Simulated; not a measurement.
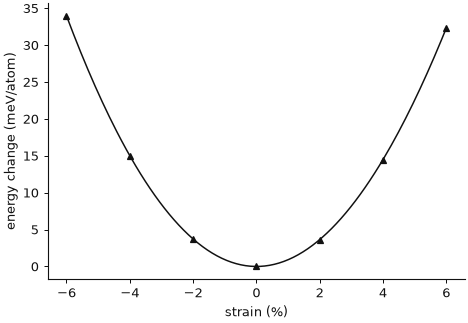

Plotted: energy change against strain for AlGaN₂, space group P-4m2 (No. 115).

Cell as given: a = 3.168 Å, b = 3.168 Å, c = 4.463 Å, α = 90.00°, β = 90.00°, γ = 90.00°; 4 atoms.

How it was computed, with an electronic-structure code: energy, stress and cell of a relaxed crystal along a series of strains, atoms and what the cell freedom names relaxed within the symmetry; plane waves with PAW datasets, Γ-centred k mesh; energies extrapolated to zero smearing. Level: PBE, no spin polarisation.

| setting | value |
| --- | --- |
| wave cutoff | 420 eV |
| k mesh | 8×8×6 |
| occupations | Gaussian |
| smearing width | 0.02 eV |
| strain kind | stretch along c with a and b held |
| cell freedom | cell held, only c stretched |

**Is the given structure stable along this path?**

Yes: the energy rises on both sides of the starting structure, which is therefore a minimum along this path.

Run times: 7 timed runs behind this (inputs of 4 atoms) took 2 to 36 s of wall time each (median 31 s), on one thread of Intel Xeon 6975P-C (Granite Rapids) or Intel Xeon at 2.5 GHz (Skylake/Cascade Lake). The hosts were shared, and the program was a development build.
